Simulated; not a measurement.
As2Ru (space group Pnnm, No. 58): a calculation's input that goes back to an entry of the Crystallography Open Database (an earlier step may have relaxed or displaced it).

```
As Ru
1.0
     5.42790    0.00000    0.00000
     0.00000    6.18340    0.00000
     0.00000    0.00000    2.96850
As Ru
4 2
Direct
  0.17000 0.36660 0.00000
  0.83000 0.63340 0.00000
  0.67000 0.13340 0.50000
  0.33000 0.86660 0.50000
  0.00000 0.00000 0.00000
  0.50000 0.50000 0.50000
```

Describe how the polyhedra about Ru are linked (bonds: As–Ru below 2.8 Å).

Ru: RuAs6 octahedron, sharing corners with eight neighbours and edges with two neighbours.

They form a three-dimensional framework of corner- and edge-sharing octahedra.

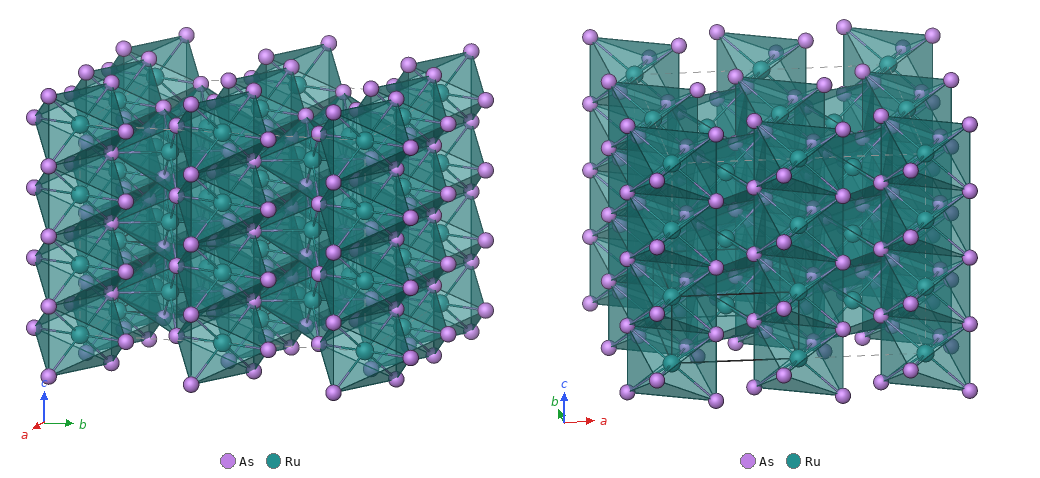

Polyhedra are drawn about Ru (bonds: As–Ru below 2.8 Å); other atoms are plain spheres. Two views of the same piece.

Cost: the PBEsol single point behind this (18 atoms in its input) needed 3.3 s of wall time on 4 threads of Intel Xeon 6975P-C (Granite Rapids), with a peak memory of 1.2 GiB. The host was shared, so the time is rough. The program was a development build.
